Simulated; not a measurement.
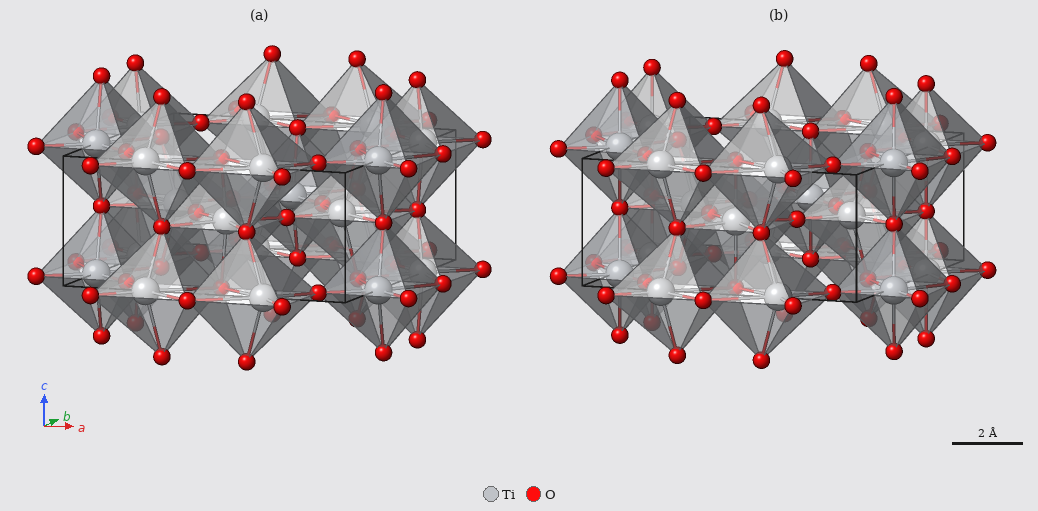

The structure of solid TiO2 (set up in I4/m) before (left) and after (right) a relaxation, at one scale.

The picture is a polyhedral view of the conventional cell (2 times the calculation's cell), seen slightly off an axis. Lengths and directions refer to the drawn axes.

The run lets cell and atoms move.

All numbers below come from Kohn-Sham DFT of a periodic cell, PBE, built-in PAW.

Input
```yaml
crystal:
  lattice:
    - [-4.3507577183, 4.3507577183, 1.8875555959]
    - [4.3507577183, -4.3507577183, 1.8875555959]
    - [4.3507577183, 4.3507577183, -1.8875555959]
  atoms:
    - { symbol: Ti, position: [0.292281705, 0.997144755, 0.28942646] }
    - { symbol: Ti, position: [0.002855245, 0.292281705, 0.29513695] }
    - { symbol: Ti, position: [0.997144755, 0.707718295, 0.70486305] }
    - { symbol: Ti, position: [0.707718295, 0.002855245, 0.71057354] }
    - { symbol: O, position: [0.498863825, 0.849215285, 0.34807911] }
    - { symbol: O, position: [0.16166202, 0.1596026, 0.32126462] }
    - { symbol: O, position: [0.150784715, 0.498863825, 0.64964854] }
    - { symbol: O, position: [0.1596026, 0.83833798, 0.99794058] }
    - { symbol: O, position: [0.8403974, 0.16166202, 0.00205942] }
    - { symbol: O, position: [0.849215285, 0.501136175, 0.35035146] }
    - { symbol: O, position: [0.83833798, 0.8403974, 0.67873538] }
    - { symbol: O, position: [0.501136175, 0.150784715, 0.65192089] }
hamiltonian:
  xc: pbe
  pseudopotentials: { kind: paw }
kpoints:
  mp_grid: { grid: [6, 6, 6] }
scf:
  occupations: { method: fermi_dirac, width: 0.05 }
output:
  forces: true
  stress: true
  eigenvalues: true
  write_density: true
  write_potential: true
  elf: true
  volumetric_format: npy
relax:
  f_tol: 0.01
  max_steps: 40
  cell: { stress_tol: 0.05, p_target: 20.0 }
```

Command:
```bash
dft run input.yaml --threads 4 --pin off --max-ram 11264MiB --backend cpu --events-out ev --progress --plain --runs-dir out
```

Summarise the run.

Answer. Over 11 accepted moves (15 points after the start) the energy rises by 61.1 meV per atom. With the target pressure of 20 GPa, the enthalpy E + pV changes by −47.2 meV per atom. The largest force component goes from 0.19 to 0.004 eV/Å. Pressure: 3.20 GPa at the start and 20.00 GPa at the end. The line search rejected the trial steps at points 8, 11 of the run, counted from 0. At 2 points the geometry stayed and the basis and grid were re-selected for the new cell (energy shift of 2.4 meV per atom at most each time). The largest moves relative to the cell, 0.15 Å, are those of Ti atoms. Largest moves by element: Ti 0.15 Å, O 0.09 Å. The drawn cell changes as follows: a = b 8.702 → 8.460 Å (−2.8 %), c 3.775 → 3.703 Å (−1.9 %); the volume changes by −7.3 %. Among the contacts that change: O–Ti 2.211 → 2.078 Å, Ti–Ti 3.178 → 3.092 Å, O–Ti 1.801 → 1.740 Å, O–Ti 1.952 → 1.912 Å. Among the angles between lasting bonds that change: O–Ti–O 92.5° → 84.8°, O–Ti–O 166.2° → 173.4°, O–Ti–O 164.4° → 157.6°. The space group stays I4/m (No. 87).

The PBE cell relaxation behind this (12 atoms in its input) needed 1.8 min on 4 threads of Arm Neoverse V1, with a peak memory of 0.7 GiB. The host was shared, so the time is rough. The program was a development build.
